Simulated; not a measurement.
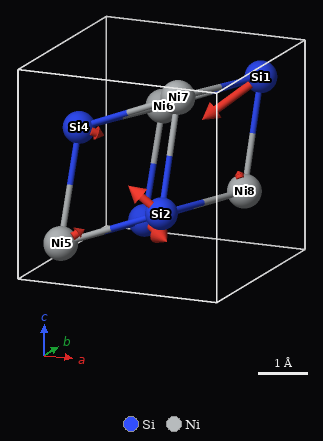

Lattice vibrations of crystalline SiNi, space group P2₁3 (No. 198), at the zone centre. The optical levels lie at 116 (×2), 151 (×3), 158, 180 (×3), 278 (×3), 282 (×2), 320 (×3), 324, 384 (×3) cm⁻¹. One mode is drawn. The red arrows give the relative displacements of the atoms. The picture is a ball-and-stick view of the cell of the calculation, seen slightly off an axis.

The calculation used DFT PBEsol, scalar-relativistic, plane waves, PAW. (plane-wave cutoff 420 eV; k-point mesh 10 × 10 × 10; occupations gaussian; smearing width 0.15 eV; no spin polarisation)

To which level does it belong?

The level at 384 cm⁻¹. This is the T mode (triply degenerate; one member of the set is drawn), the highest optical level, infrared- and Raman-active by symmetry. It stretches the shortest Ni–Si bonds (2.34 Å); the kinetic energy is shared as Si 86 %, Ni 14 %. In this calculation the crystal has no gap, so free carriers would screen its infrared response.

Limits of the set-up: an element that often carries a moment was run without spin polarisation.

Timing: the PBEsol phonon run behind this took 5.8 min on 2 threads of virtual AMD Turin (Zen 5), with a peak memory of 1.9 GiB. Launch command: `dft run input.yaml --threads 2 --pin off --max-ram 5120MiB --backend cpu --events-out ev --progress --plain --runs-dir out`. The host was shared, so the time is rough. The program was a development build.
